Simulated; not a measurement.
# Rb2CrF6: geometry relaxation (part 3 of 3)

Continued. System: Rb2CrF6 (Fm-3m, 9 atoms in the cell). Method: DFT with PBE, PAW plane waves, Ueff = 6.67 eV on Cr d, spin-polarised; cutoff 420 eV, 5×5×5 k-mesh, Fermi–Dirac smearing, collinear spins. The structure derives from an entry of the Crystallography Open Database.

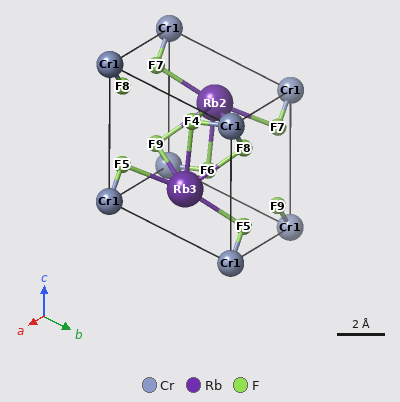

**Figure 1.** The geometry at step 9 of the log (ball-and-stick view of the reduced cell, seen slightly off an axis; atoms are numbered from 1 in the order of the input).

### Output, continued
```
  k-point 2 ↑: bands = ["-72.3969", "-43.8922", "-43.5280", "-43.5268", "-22.0228", "-22.0068", "-19.8049", "-19.2680", "-19.2678", "-19.2461", "-19.2329", "-19.2193", "-6.2882", "-6.2142", "-6.1427", "-6.1379", "-6.1266", "-6.0613", "-4.5058", "-4.3620", "-2.6291", "-2.6204", "-2.4523", "-1.8542", "-1.6355", "-1.4157", "-1.3742", "-0.4159", "-0.3823", "-0.3543", "-0.2426", "-0.1289", "-0.1197", "0.2179", "0.2208", "0.2477", "0.3981", "0.5018", "2.8640", "5.0821", "5.0856", "9.0531", "10.1650", "11.0420", "11.0486", "11.5438", "11.5491", "12.2674"]
  k-point 62 ↓: bands = ["-70.1076", "-42.1763", "-41.0389", "-41.0357", "-22.0087", "-22.0044", "-19.8300", "-19.2768", "-19.2710", "-19.2633", "-19.2535", "-19.2451", "-6.1927", "-6.1786", "-6.1324", "-6.1272", "-6.0700", "-6.0451", "-2.3754", "-2.3016", "-2.2510", "-1.6348", "-1.5777", "-1.5092", "-1.4458", "-1.4337", "-1.3870", "-0.4301", "-0.3961", "-0.3414", "-0.2867", "-0.2545", "-0.1913", "0.1794", "0.1904", "0.2462", "4.7262", "6.1195", "6.1368", "6.4737", "6.5221", "9.6988", "10.0943", "10.9547", "11.3139", "11.4155", "11.6126", "12.1588"]
Occupation matrices written to [file]
--- Relaxed structure (13 steps of the walk, 13 accepted, 3 SCFs on fresh bases) ---
  F+E_penalty+E_count = -14765.74365437 eV   max|allowed force component| = 3.590e-3 eV/Å   (the final SCF, on the basis selected at the relaxed cell)
  cell:  # Å, volume = 167.9603 Å³
    - [-0.0005708651804059127, 4.369990975411207, 4.370127657358354]
    - [4.387887460890792, -0.019459284239194352, 4.389016076417142]
    - [4.368518941628372, 4.369510875207575, -9.076497677344524e-5]
  atoms:
    - { symbol: Cr, position: [0.0009585749357306435, -0.0003903192155272962, -6.551791265095995e-5] }
    - { symbol: Rb, position: [0.2508116442226316, 0.2501075927440919, 0.24977893406301804] }
    - { symbol: Rb, position: [0.7511375188686198, 0.7490816924259928, 0.7500980348639428] }
    - { symbol: F, position: [0.7890321855240277, 0.21205970754804981, 0.21153323627096715] }
    - { symbol: F, position: [0.21286804134254056, 0.7871363215165263, 0.21202394759129117] }
    - { symbol: F, position: [0.2129530570307261, 0.7871475207311824, 0.7883475592560792] }
    - { symbol: F, position: [0.7890778767468903, 0.2119986987083632, 0.7878453492303934] }
    - { symbol: F, position: [0.21268708778644468, 0.2118593626298728, 0.7879696418465281] }
    - { symbol: F, position: [0.7891569283483302, 0.7874459784819445, 0.21191646725254487] }
--- Löwdin populations: 9 sites ---
  site symbol       q [e]    m [muB]
     0     Cr     12.1963     2.0224
     1     Rb      8.1307     0.0068
     2     Rb      8.1307     0.0068
     3      F      7.5399    -0.0180
     4      F      7.5401    -0.0180
     5      F      7.5399    -0.0180
     6      F      7.5401    -0.0179
     7      F      7.5401    -0.0180
     8      F      7.5401    -0.0180
  spilling = 0.004084 (of n_electrons = 74.000000)
--- Bader charges: 9 sites ---
  site symbol  charge [e]  shift [e]    m [muB]
     0     Cr      2.3160     0.0050     2.0358
     1     Rb      0.9218     0.0000     0.0019
     2     Rb      0.9218     0.0000     0.0019
     3      F     -0.6932     0.0008    -0.0067
     4      F     -0.6933     0.0008    -0.0066
     5      F     -0.6932     0.0008    -0.0067
     6      F     -0.6933     0.0008    -0.0066
     7      F     -0.6933     0.0008    -0.0066
     8      F     -0.6933     0.0008    -0.0066
  estimated error of the sums over rays = 2.5e-4 e
```

### Trajectory as extended XYZ (Å, eV, eV/Å), 10 of the 16 frames kept, from step=1 to step=16
```
9
Lattice="0.0000 4.2162 4.2162 4.2162 0.0000 4.2162 4.2162 4.2162 0.0000" Properties=species:S:1:pos:R:3:forces:R:3 step=1 energy=-14763.66792 pressure_GPa=19.57
Cr    0.0009   -0.0097   -0.0021   -0.0471   0.7880   0.4187
Rb    2.1100    2.1169    2.1124   -0.0104  -0.0099  -0.0111
Rb    6.3200    6.3326    6.3279    0.0106  -0.0222   0.0011
F     1.7046    4.2228    4.2236    4.9925  -0.0924   0.0165
F     4.2222    1.7072    4.2232   -0.0284   4.6207  -0.0551
F     6.7282    4.2261    4.2147   -4.9786   0.0383  -0.0435
F     4.2076    6.7295    4.2112    0.0560  -5.3156   0.0650
F     4.2088    4.2230    1.7034    0.0207  -0.0701   4.9130
F     4.2100    4.2156    6.7369   -0.0152   0.0633  -5.3046
9
Lattice="-0.0018 4.2602 4.2570 4.2730 -0.0142 4.2694 4.2605 4.2600 -0.0017" Properties=species:S:1:pos:R:3:forces:R:3 step=3 energy=-14765.64622 pressure_GPa=2.60
Cr   -0.0014    0.0011    0.0015   -0.0203   0.1757   0.0794
Rb    2.1345    2.1254    2.1336   -0.0063   0.0083  -0.0015
Rb    6.3956    6.3795    6.3936    0.0032   0.0024   0.0043
F     1.8332    4.2596    4.2644    0.4006  -0.0183   0.0035
F     4.2689    1.8290    4.2688   -0.0066   0.3171  -0.0092
F     6.6949    4.2571    4.2638   -0.3934  -0.0032  -0.0059
F     4.2621    6.6900    4.2619    0.0083  -0.4676   0.0094
F     4.2596    4.2610    1.8356    0.0115  -0.0161   0.3809
F     4.2618    4.2560    6.6974    0.0030   0.0017  -0.4610
9
Lattice="-0.0019 4.3363 4.3318 4.3512 -0.0157 4.3456 4.3372 4.3360 -0.0017" Properties=species:S:1:pos:R:3:forces:R:3 step=4 energy=-14765.66290 pressure_GPa=-0.46
Cr   -0.0021    0.0032    0.0020   -0.0053   0.0702   0.0328
Rb    2.1707    2.1663    2.1709   -0.0007   0.0020   0.0006
Rb    6.5132    6.4933    6.5087   -0.0009   0.0026   0.0001
F     1.8522    4.3333    4.3395    0.0051   0.0054  -0.0008
F     4.3432    1.8463    4.3422    0.0027  -0.0372   0.0042
F     6.8296    4.3305    4.3391    0.0015  -0.0043   0.0044
F     4.3423    6.8223    4.3400   -0.0079  -0.0359  -0.0057
F     4.3394    4.3345    1.8550   -0.0007   0.0040  -0.0060
F     4.3394    4.3321    6.8274    0.0061  -0.0069  -0.0296
9
Lattice="-0.0007 4.3156 4.3106 4.3288 -0.0126 4.3225 4.3165 4.3152 -0.0003" Properties=species:S:1:pos:R:3:forces:R:3 step=6 energy=-14765.67347 pressure_GPa=0.01
Cr   -0.0019    0.0034    0.0022   -0.0030   0.0288   0.0134
Rb    2.1593    2.1580    2.1602   -0.0009   0.0013  -0.0004
Rb    6.4819    6.4661    6.4772    0.0003   0.0006   0.0005
F     1.8530    4.3136    4.3187   -0.0017  -0.0001   0.0004
F     4.3213    1.8471    4.3196   -0.0002  -0.0135  -0.0010
F     6.7875    4.3123    4.3181    0.0039  -0.0016   0.0005
F     4.3210    6.7800    4.3193   -0.0020  -0.0113  -0.0014
F     4.3187    4.3144    1.8556    0.0016  -0.0017   0.0025
F     4.3198    4.3130    6.7826    0.0021  -0.0025  -0.0145
9
Lattice="-0.0003 4.3155 4.3116 4.3280 -0.0117 4.3230 4.3161 4.3151 0.0001" Properties=species:S:1:pos:R:3:forces:R:3 step=8 energy=-14765.72889 pressure_GPa=0.70
Cr   -0.0020    0.0038    0.0024   -0.0008   0.0053   0.0024
Rb    2.1583    2.1589    2.1604   -0.0002   0.0006   0.0000
Rb    6.4817    6.4670    6.4790   -0.0001   0.0004   0.0002
F     1.8534    4.3137    4.3200   -0.0052   0.0001   0.0001
F     4.3203    1.8475    4.3198   -0.0002  -0.0044  -0.0007
F     6.7864    4.3130    4.3191    0.0057  -0.0008   0.0004
F     4.3204    6.7794    4.3205   -0.0012   0.0010  -0.0008
F     4.3188    4.3142    1.8563    0.0010  -0.0012   0.0061
F     4.3200    4.3134    6.7833    0.0010  -0.0011  -0.0076
9
Lattice="0.0000 4.3375 4.2975 4.3663 -0.0157 4.3132 4.3510 4.3380 -0.0004" Properties=species:S:1:pos:R:3:forces:R:3 step=9 energy=-14765.72920 pressure_GPa=0.50
Cr   -0.0019    0.0036    0.0023   -0.0029   0.0216   0.0091
Rb    2.1817    2.1651    2.1554   -0.0065   0.0055  -0.0010
Rb    6.5320    6.5006    6.4591    0.0062  -0.0036   0.0017
F     1.8536    4.3365    4.3043    0.0231  -0.0042   0.0072
F     4.3597    1.8441    4.3119   -0.0052   0.0018  -0.0092
F     6.8597    4.3310    4.3099   -0.0212   0.0034  -0.0055
F     4.3554    6.8245    4.3045    0.0025  -0.0213   0.0069
F     4.3519    4.3389    1.8565    0.0092  -0.0104  -0.0181
F     4.3594    4.3301    6.7591   -0.0053   0.0072   0.0090
9
Lattice="0.0030 4.3589 4.3285 4.3952 -0.0274 4.3589 4.3682 4.3624 -0.0004" Properties=species:S:1:pos:R:3:forces:R:3 step=11 energy=-14765.72348 pressure_GPa=0.02
Cr   -0.0021    0.0048    0.0029    0.0047  -0.0519  -0.0237
Rb    2.1967    2.1714    2.1785   -0.0051   0.0047  -0.0038
Rb    6.5650    6.5327    6.5137    0.0056  -0.0060   0.0038
F     1.8599    4.3571    4.3381   -0.0163  -0.0003  -0.0045
F     4.3861    1.8335    4.3546   -0.0009   0.0093   0.0038
F     6.9027    4.3448    4.3547    0.0125   0.0028   0.0041
F     4.3750    6.8662    4.3366    0.0020   0.0382  -0.0027
F     4.3743    4.3590    1.8560   -0.0062   0.0055  -0.0125
F     4.3900    4.3417    6.8349    0.0037  -0.0022   0.0355
9
Lattice="-0.0008 4.3658 4.3642 4.3820 -0.0170 4.3804 4.3649 4.3649 0.0001" Properties=species:S:1:pos:R:3:forces:R:3 step=13 energy=-14765.72103 pressure_GPa=-0.01
Cr   -0.0020    0.0041    0.0026    0.0011  -0.0027  -0.0007
Rb    2.1826    2.1843    2.1886    0.0029  -0.0028   0.0009
Rb    6.5592    6.5377    6.5610   -0.0027   0.0026  -0.0007
F     1.8537    4.3641    4.3730    0.0009   0.0004  -0.0005
F     4.3739    1.8436    4.3763    0.0007  -0.0005   0.0008
F     6.8884    4.3577    4.3772   -0.0010   0.0001  -0.0003
F     4.3674    6.8782    4.3727    0.0003   0.0003   0.0006
F     4.3685    4.3635    1.8590   -0.0012   0.0014  -0.0007
F     4.3748    4.3572    6.8908   -0.0011   0.0012   0.0006
9
Lattice="-0.0008 4.3658 4.3642 4.3820 -0.0170 4.3804 4.3649 4.3649 0.0001" Properties=species:S:1:pos:R:3:forces:R:3 step=14 energy=-14765.74341 pressure_GPa=0.07
Cr   -0.0020    0.0041    0.0026    0.0011  -0.0027  -0.0007
Rb    2.1826    2.1843    2.1886    0.0029  -0.0028   0.0009
Rb    6.5592    6.5377    6.5610   -0.0027   0.0026  -0.0007
F     1.8537    4.3641    4.3730    0.0016   0.0004  -0.0005
F     4.3739    1.8436    4.3763    0.0007   0.0002   0.0008
F     6.8884    4.3577    4.3772   -0.0017   0.0001  -0.0003
F     4.3674    6.8782    4.3727    0.0004  -0.0004   0.0006
F     4.3685    4.3635    1.8590   -0.0012   0.0014   0.0001
F     4.3748    4.3572    6.8908   -0.0011   0.0012  -0.0002
9
Lattice="-0.0006 4.3700 4.3701 4.3879 -0.0195 4.3890 4.3685 4.3695 -0.0001" Properties=species:S:1:pos:R:3:forces:R:3 step=16 energy=-14765.74365 pressure_GPa=-0.00
Cr   -0.0020    0.0039    0.0025    0.0001   0.0024   0.0012
Rb    2.1885    2.1826    2.1938   -0.0012   0.0010  -0.0008
Rb    6.5633    6.5454    6.5702    0.0013  -0.0011   0.0008
F     1.8541    4.3682    4.3789   -0.0025  -0.0002   0.0002
F     4.3800    1.8414    4.3850    0.0006  -0.0036  -0.0001
F     6.8977    4.3600    4.3854    0.0026  -0.0007  -0.0009
F     4.3715    6.8866    4.3788    0.0001   0.0018   0.0005
F     4.3718    4.3684    1.8593    0.0002  -0.0002  -0.0031
F     4.3805    4.3593    6.9048   -0.0011   0.0006   0.0022
```

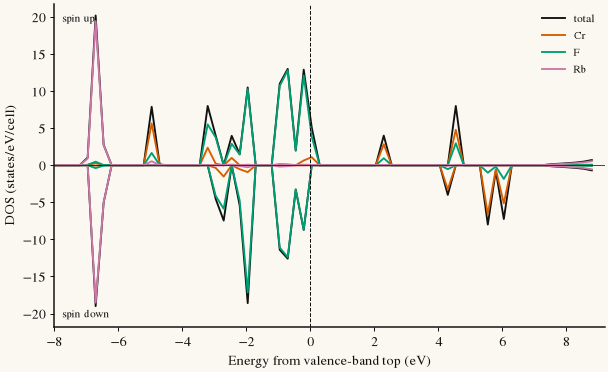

**Figure 2.** Density of states (projected on Löwdin-orthogonalised atomic shells), with energies from the valence-band top. There is a gap of 2.32 eV on the k-point mesh.

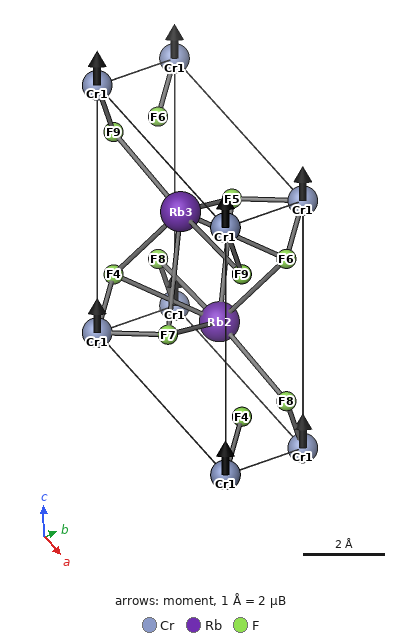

**Figure 3.** Magnetic moments of the sites as black arrows (ball-and-stick view of the reduced cell, seen slightly off an axis; atoms are numbered from 1 in the order of the input); small moments hardly show. The run is collinear, so the axis drawn is arbitrary. Site moments: Cr1 (1.74 μB). They are counted near the atoms and needn't add up to the moment of the cell.

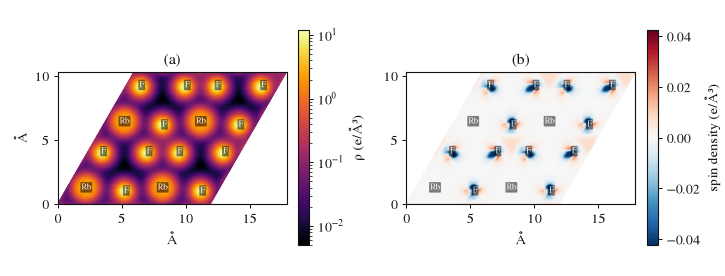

**Figure 4.** (a) valence pseudo-density; (b) spin density on the plane of lattice vectors 1 and 3 of the input at fractional height 0.250 along vector 2, 2 × 2 cells, interpolated from points about 0.3 Å apart. The plane passes within 0.2 Å of Rb and F sites. The density in this plane falls to 0.005 e/Å³ at its lowest. The fields are smooth PAW fields, not the true ones close to the nuclei.

This output came from the following input.

### Input file
```yaml
crystal:
  lattice:
    - [0.0, 4.21620334, 4.21620334]
    - [4.21620334, 0.0, 4.21620334]
    - [4.21620334, 4.21620334, 0.0]
  atoms:
    - { symbol: Cr, position: [0.0, 0.0, 0.0] }
    - { symbol: Rb, position: [0.25, 0.25, 0.25] }
    - { symbol: Rb, position: [0.75, 0.75, 0.75] }
    - { symbol: F, position: [0.798, 0.202, 0.202] }
    - { symbol: F, position: [0.202, 0.798, 0.202] }
    - { symbol: F, position: [0.202, 0.798, 0.798] }
    - { symbol: F, position: [0.798, 0.202, 0.798] }
    - { symbol: F, position: [0.202, 0.202, 0.798] }
    - { symbol: F, position: [0.798, 0.798, 0.202] }
  symmetry: { detect: false, time_reversal: true }
kpoints:
  mp_grid: { grid: [5, 5, 5], shift: [0, 0, 0] }
magnetization:
  spin_polarized: true
scf:
  occupations: { method: fermi_dirac }
  lower_state_search: "off"
hamiltonian:
  pseudopotentials: { kind: paw }
  xc: pbe
  hubbard:
    projectors: all-electron-ortho-atomic
    sites: [{ species: Cr, l: d, u_eff: 6.67 }]
basis:
  ecutwfc: 420
  fft_grid_basis: typed
relax:
  max_steps: 60
  cell: { p_target: 0.0 }
output:
  forces: true
  stress: true
  eigenvalues: true
  bader: true
  populations: true
  elf: true
  write_potential: true
  volumetric_format: npy
  dos:
    e_range: [-12, 8]
    de: 0.05
    projected: { site_lists: { Cr: [Cr], F: [F], Rb: [Rb] } }
checkpoint:
  read: saved_state
```

Launch command:
```bash
dft run input.yaml --threads 2 --pin off --max-ram 4096MiB --backend cpu --events-out ev --progress --plain --runs-dir out
```

### Summary

- outcome: converged
- space group (tolerance 0.01 Å): Fm-3m (225) → R-3m (166)
- electrons treated: 74
- free energy: −14765.7437 eV
- Fermi energy: 1.710 eV
- net moment of the cell: 2.00 μB
- integrated absolute moment: 2.40 μB
- pressure: 0.00 GPa
- final volume: 167.96 Å³
- electronic character: gap of 2.32 eV
- largest force (length of the vector) at the end: 0.004 eV/Å
- final cell: a = 6.180 Å, b = 6.206 Å, c = 6.179 Å, α = 60.16°, β = 60.00°, γ = 60.15°
- hardware: 2 threads of Intel Xeon @ 2.90GHz (Ice Lake), 64 GiB of memory available, shared host
- wall time: 19 min (CPU time 36 min)
- peak memory: 1.1 GiB
